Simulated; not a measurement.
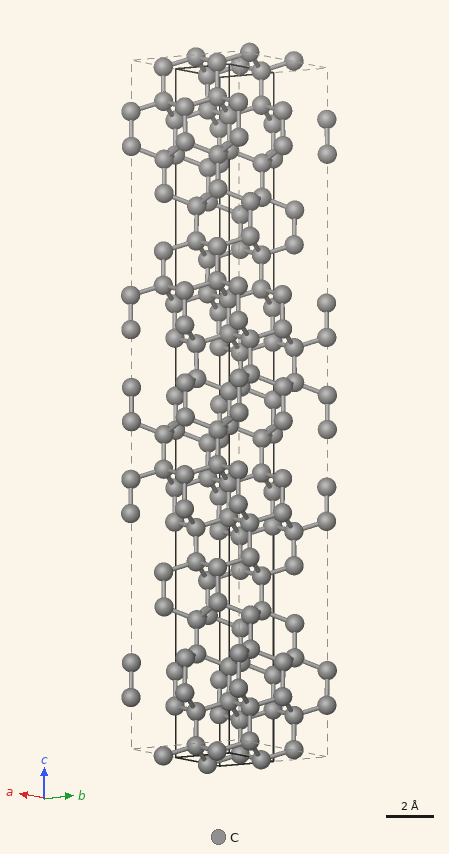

Figure: ball-and-stick view from a general direction. The solid box is one drawn cell (a repeat of the simulation cell), and 2×2×1 cells are shown.

The composition is C.

Which atoms are bonded to C?

Answer. Each C has four C in a tetrahedral arrangement at about 1.5 Å.

What kind of network do the bonds form?

Answer. The bonds build a three-dimensional framework.

Origin of the cell: an entry, possibly a prediction, of the Crystallography Open Database. The cell was then strained or its atoms displaced on purpose. It was the input of a calculation with the program.

The LDA single point behind this (10 atoms in its input) took 88 s (wall time) on 2 threads of Intel Xeon at 2.5 GHz (Skylake/Cascade Lake), with a peak memory of 0.83 GiB. The host was shared, and the program was a development build.
